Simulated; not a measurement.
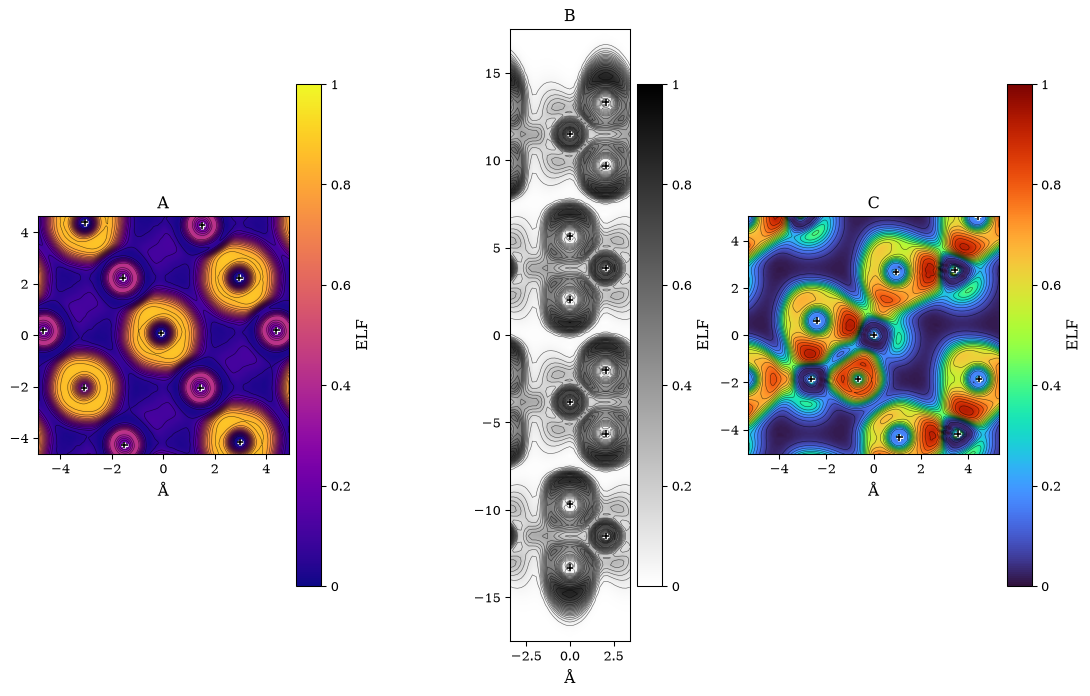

The ELF of 3 systems, each on a plane through atoms (crosses mark nuclei in the plane).

Level of theory: DFT PBE, scalar-relativistic, plane waves, PAW.

System 1: Mg$_{16}$S$_{15}$Cl (cell charge +1, with a compensating background) (cell with a defect), the (011̄) plane of the calculation cell. 

System 2: Al$_{16}$As$_{16}$O (cell charge −1, with a compensating background) (cell with a defect), the (101̄) plane of the calculation cell. Spin-polarised.

```yaml
crystal:
  lattice:
    - [5.72791, 5.72791, 5.72791]
    - [-5.72791, 5.72791, -5.72791]
    - [-5.72791, -5.72791, 5.72791]
  atoms:
    - { symbol: Al, position: [0.50963, 0.75298, 0.75298] }
    - { symbol: Al, position: [0.49702, 0.50665, 0.00000] }
    - { symbol: Al, position: [0.74335, 0.49335, 0.74037] }
    - { symbol: Al, position: [0.44896, 0.19896, 0.19896] }
    - { symbol: Al, position: [0.75665, 0.24702, 0.00000] }
    - { symbol: Al, position: [0.00298, 0.25963, 0.75298] }
    - { symbol: Al, position: [0.49702, 0.00000, 0.50665] }
    - { symbol: Al, position: [0.75665, 0.00000, 0.24702] }
    - { symbol: Al, position: [0.05104, 0.00000, 0.00000] }
    - { symbol: Al, position: [0.25000, 0.00000, 0.80104] }
    - { symbol: Al, position: [0.74335, 0.74037, 0.49335] }
    - { symbol: Al, position: [0.00298, 0.75298, 0.25963] }
    - { symbol: Al, position: [0.25000, 0.80104, 0.00000] }
    - { symbol: Al, position: [0.99037, 0.49335, 0.49335] }
    - { symbol: Al, position: [0.25000, 0.50665, 0.24702] }
    - { symbol: Al, position: [0.25000, 0.24702, 0.50665] }
    - { symbol: As, position: [0.76600, 0.00000, 0.00000] }
    - { symbol: As, position: [0.75000, 0.75000, 0.25000] }
    - { symbol: As, position: [0.98586, 0.73586, 0.00000] }
    - { symbol: As, position: [0.73400, 0.48400, 0.48400] }
    - { symbol: As, position: [0.00000, 0.50000, 0.25000] }
    - { symbol: As, position: [0.25000, 0.51600, 0.00000] }
    - { symbol: As, position: [0.75000, 0.25000, 0.75000] }
    - { symbol: As, position: [0.00000, 0.25000, 0.50000] }
    - { symbol: As, position: [0.25000, 0.26414, 0.26414] }
    - { symbol: As, position: [0.51414, 0.26414, 0.00000] }
    - { symbol: As, position: [0.98586, 0.00000, 0.73586] }
    - { symbol: As, position: [0.25000, 0.00000, 0.51600] }
    - { symbol: As, position: [0.51414, 0.00000, 0.26414] }
    - { symbol: As, position: [0.25000, 0.73586, 0.73586] }
    - { symbol: As, position: [0.50000, 0.75000, 0.50000] }
    - { symbol: As, position: [0.50000, 0.50000, 0.75000] }
    - { symbol: O, position: [0.25000, 0.00000, 0.00000] }
```

System 3: Te$_{2}$Mo (slab), the (110) plane of the calculation cell, a cut from vacuum to vacuum. Computed without spin polarisation.

```xyz
12
Lattice="3.5567 0.0000 0.0000 -1.7783 3.0802 0.0000 0.0000 0.0000 41.6135" Properties=species:S:1:pos:R:3 pbc="T T T"
Te    0.0000    2.0535    7.5000
Mo    1.7783    1.0267    9.3081
Te    0.0000    2.0535   11.1162
Te    1.7783    1.0267   15.1656
Mo    0.0000    2.0535   16.9737
Te    1.7783    1.0267   18.7818
Te    0.0000    2.0535   22.8317
Mo    1.7783    1.0267   24.6398
Te    0.0000    2.0535   26.4479
Te    1.7783    1.0267   30.4973
Mo    0.0000    2.0535   32.3054
Te    1.7783    1.0267   34.1135
```

Match each panel to its system.

Panel A is system 1, Mg$_{16}$S$_{15}$Cl: the plane holds Mg, Cl and S. Mg–S (2.50 Å): the ELF peaks at about 0.90 in the valence shell of S, 0.9 Å from its nucleus, and falls to about 0.05 next to Mg (a closed-shell, largely ionic contact). Panel B is system 3, Te$_{2}$Mo: the plane holds Te and Mo. Te–Mo (2.74 Å): the ELF peaks at about 0.65 in the valence shell of Te, 1.2 Å from its nucleus, and is about 0.55 at the midpoint. Panel C is system 2, Al$_{16}$As$_{16}$O: the plane holds Al, As and O. Al–O (1.97 Å): the ELF peaks at about 0.85 in the valence shell of O, 0.7 Å from its nucleus, and is about 0.75 at the midpoint.

Timing: 3 timed runs behind this (PBE relaxation; inputs of 12 to 33 atoms) took 8.7 to 59 s of wall time each, on 4 threads of Intel Xeon Platinum 8488C (Sapphire Rapids). Launch command of the longest: `dft run input.yaml --threads 4 --pin off --max-ram 6144MiB --backend cpu --events-out ev --progress --plain --runs-dir out`. The hosts were shared, and the program was a development build.
